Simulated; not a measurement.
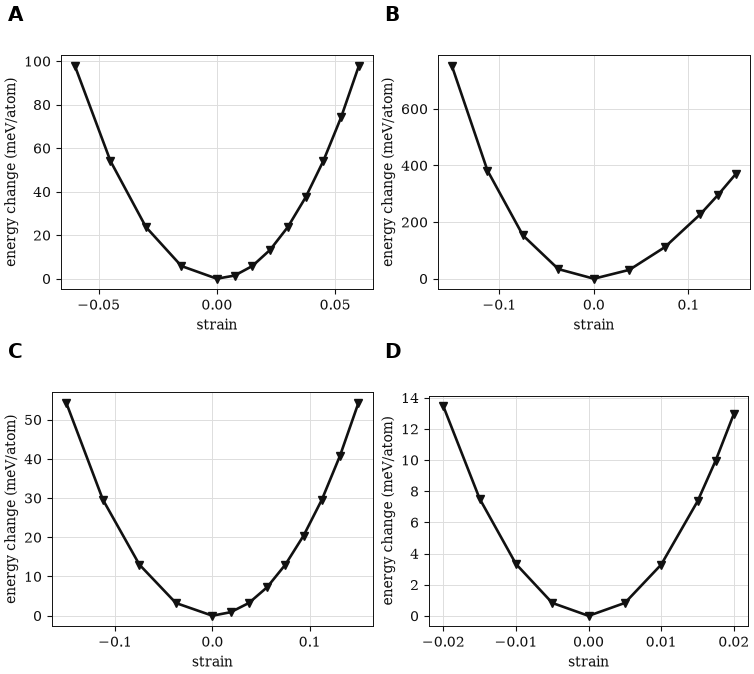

Each panel shows the energy change against strain for one of these solids: Al, Im-3m (No. 229), 16.6 Å³/atom, strain pattern [0, 0, 0, 0, 0, 1]; P, Pmna (No. 53), 132.5 Å³/atom, strain pattern [1, 1, 0, 0, 0, 0]; WC, P-6m2 (No. 187), 10.3 Å³/atom, strain pattern [1, -1, 0, 0, 0, 0]; ZrS, Fm-3m (No. 225), 18.1 Å³/atom, strain pattern [1, -1, 0, 0, 0, 0].

How it was computed, with an electronic-structure code: homogeneous strain of a crystal along one Voigt pattern with engineering shear, fractional coordinates fixed, by plane-wave density functional theory with PAW datasets, free energies less that of the undisturbed cell, pressure positive in compression; scalar-relativistic. Level: PBEsol, no spin polarisation.

### Match the panels to the solids.

A is ZrS (energy change from 0.00 meV/atom to 97.74 meV/atom); B is P (energy change from 0 meV/atom to 751 meV/atom); C is Al (energy change from 0.00 meV/atom to 54.22 meV/atom); D is WC (energy change from 0.00 meV/atom to 13.46 meV/atom).

For P, limits of the calculation: reference crystal is not relaxed.

For WC, limits of the calculation: reference crystal is not relaxed.

For ZrS, limits of the calculation: reference crystal is not relaxed.

Cost: 37 of the runs behind this (PBEsol single point) needed 1.9 to 32 s of wall time each (median 16 s), on 1 to 2 threads of various AMD EPYC and Arm Neoverse processors. Launch command of the longest: `dft run input.yaml --threads 1 --pin off --max-ram 2560MiB --backend cpu --events-out ev --progress --plain --runs-dir out`. The hosts were shared, so the times are rough. The program was a development build.
